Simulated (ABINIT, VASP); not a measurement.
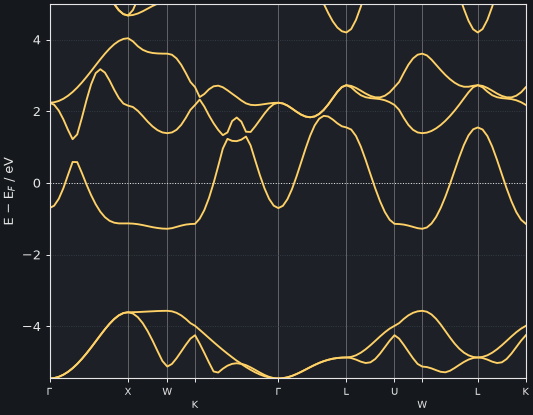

Band structure. Energies are counted from the Fermi level. The path runs straight from each named point to the next.

Which of these calculations gave it?
A. zincblende HfN, space group F-43m, 2 atoms in the primitive cell (cubic a = 4.910 Å); PBEsol
B. zincblende BeTe, space group F-43m, 2 atoms in the primitive cell (cubic a = 5.540 Å); r2SCAN
C. zincblende BeS, space group F-43m (No. 216), 2 atoms in the primitive cell (cubic a = 4.850 Å); PBE0

A. A metal: 1 band crosses the Fermi level along this path. Bands cross the Fermi level on Γ–X, K–Γ, Γ–L, L–U, W–L and L–K, and not on X–W, W–K and U–W. At W the nearest levels lie 1.28 eV below and 1.39 eV above the Fermi level. A face-centred cubic lattice: the path Γ–X–W–K–Γ–L–U–W–L–K runs through the special points of its Brillouin zone.

Level of theory: PBEsol, PseudoDojo NC SR PBEsol v0.4.1 standard, no spin polarisation, no spin-orbit coupling, 9×9×9 k mesh, 1143 eV cutoff, Fermi-Dirac smearing of 0.05 eV; code ABINIT 10.8.3 (patched build).

Spin-orbit coupling is left out, which matters for Hf. The cell is at −6 GPa in this functional. The usual form of HfN is rocksalt. Bands are joined in order of energy, so crossings between the computed points show as kinks or gaps.

Wall times: r2SCAN band structure in ABINIT, 41 s on 4 MPI ranks of Arm Neoverse V2; PBEsol band structure in ABINIT, 76 s on one thread of Intel Xeon 6975P-C (Granite Rapids). The times give a sense of scale, and aren't a controlled comparison. The hosts were shared with other jobs, which can slow a run.
